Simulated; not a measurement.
Structure data:

```xyz
8
Lattice="2.9210 0.0000 0.0000 -1.4605 2.5297 0.0000 0.0000 0.0000 10.4590" Properties=species:S:1:pos:R:3 pbc="T T T"
Li    0.0000    0.0000    0.0000
Li    0.0000    0.0000    5.2295
Nb    0.0000    1.6864    7.8442
Nb    1.4605    0.8432    2.6147
O     0.0000    1.6864    1.3440
O     1.4605    0.8432    6.5735
O     0.0000    1.6864    3.8855
O     1.4605    0.8432    9.1150
```

Question: What crystal do these data define?

Answer: The formula is LiNbO2. The space group is P6_3/mmc (No. 194); the lattice is primitive hexagonal. The cell comprises 2 formula units: 2 Li, 2 Nb, 4 O. Each Li has six O in a distorted octahedral arrangement at 2.16 Å. Nb bonds to six Nb and six O (2.92 Å to Nb, 2.11 Å to O). Around each O lie three Li and three Nb in an octahedral arrangement (2.16 Å to Li, 2.11 Å to Nb). With all bonds counted the structure is a three-dimensional framework. Leaving out the bonds to Li, what remains is NbO2 layers parallel to (001).

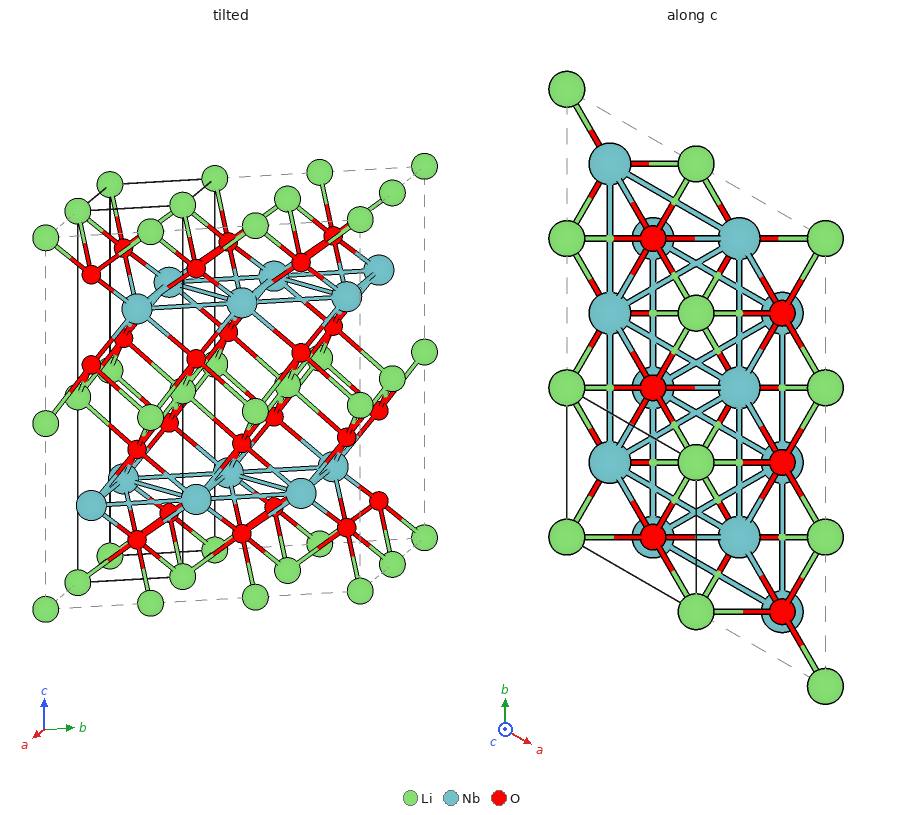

Drawn in the ball-and-stick manner and seen slightly off an axis and along the c axis. The solid frame is a single conventional unit cell within a 2×3×1 block. Colours: lithium green, niobium teal, oxygen red.

The starting point was a structure as deposited in the Crystallography Open Database. Earlier steps of the study may have refined or changed the cell and positions. It went into a calculation with the program.

At this level of theory the cell isn't at rest (compressed, at 7 GPa and force components up to 1.3 eV/Å), so its distances can differ from those at equilibrium, the more so the softer the solid.

The PBE single point behind this (8 atoms in its input) took 1.1 s (wall time) on 4 threads of Intel Xeon Platinum 8488C (Sapphire Rapids), with a peak memory of 0.46 GiB. The command was `dft run input.yaml --threads 4 --pin off --max-ram 5120MiB --backend cpu --events-out ev --progress --plain --runs-dir out`. The host was shared, so the time is rough. The program was a development build.
